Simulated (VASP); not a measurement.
System: GaSe, space group R3m (No. 160), 4 atoms in the primitive cell; a = 3.774 Å, c = 26.114 Å (hexagonal axes). Starting point: LDA, VASP PAW LDA potentials, release 64 (Se_GW, Ga_d_GW), no spin polarisation, no spin-orbit coupling, 4×4×4 k mesh, 500 eV cutoff, Gaussian smearing of 0.01 eV (VASP 6.6.1). Many-body step: G0W0 with GW iterations 1, cutoff of the response function 120 eV, frequency points 50 and empty bands 320.

In LDA the smallest gap over these k points is 1.11 eV, with direct gaps of 1.11 eV at Z, 2.64 eV at Γ and 3.23 eV at F.

What does G0W0 give?

Over the k points that were corrected, the smallest gap goes from 1.11 eV in LDA (direct at Z) to 2.26 eV in G0W0 (direct at Z), a change of +1.15 eV (+103 %). Counted from the valence top, the lowest empty level moves by +1.15 eV at Z, +1.18 eV at Γ and +1.02 eV at F; over the 13 points that were corrected the shifts run from +0.80 to +1.18 eV: a spread of 0.38 eV on a mean of 0.97 eV, so one scissor shift doesn't describe this level. At (−0.25, 0.25, 0.25) two empty levels change order: the one that is lowest in LDA moves by +1.04 eV. The top filled level also moves against the valence top, by −0.10 eV at L. Down to 3.3 eV under the top, the filled levels drop by about 0.04 eV more for each eV of depth, so the valence band is stretched by about 4 %.

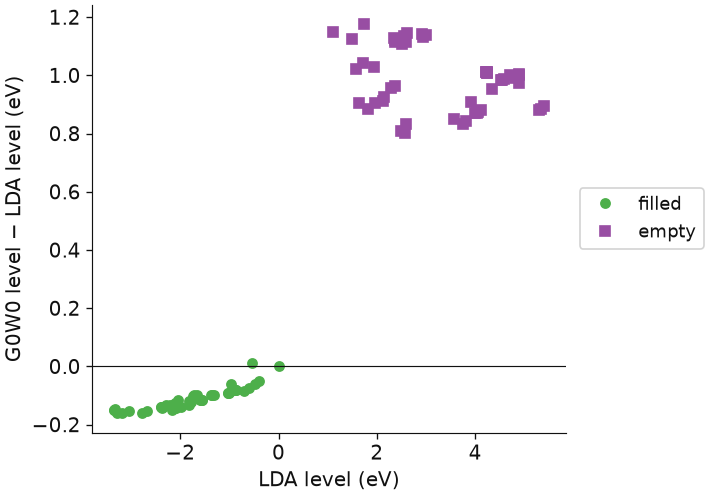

Change of each level from LDA to G0W0 against its LDA energy, both sets counted from their own valence top.

```csv
k point,LDA direct gap (eV),G0W0 direct gap (eV)
Z,1.11,2.26
Γ,2.64,3.90
F,3.23,4.34
```

The k mesh is coarse (spacing up to 0.48 Å⁻¹), so the values aren't converged. Bands, screening cutoff and mesh are small and nothing is extrapolated, so the quasiparticle values aren't converged. Spin-orbit coupling is left out, which matters for Se. Most measured crystals of this composition in the Crystallography Open Database have another space group (No. 187).

Run time: the VASP run behind this (4 atoms in its input) took 47 min of wall time on 4 MPI ranks of Intel Xeon Platinum 8488C (Sapphire Rapids). The command was `mpirun -np 4 vasp_std > vasp.out`. The host was shared with other jobs, which can slow a run.
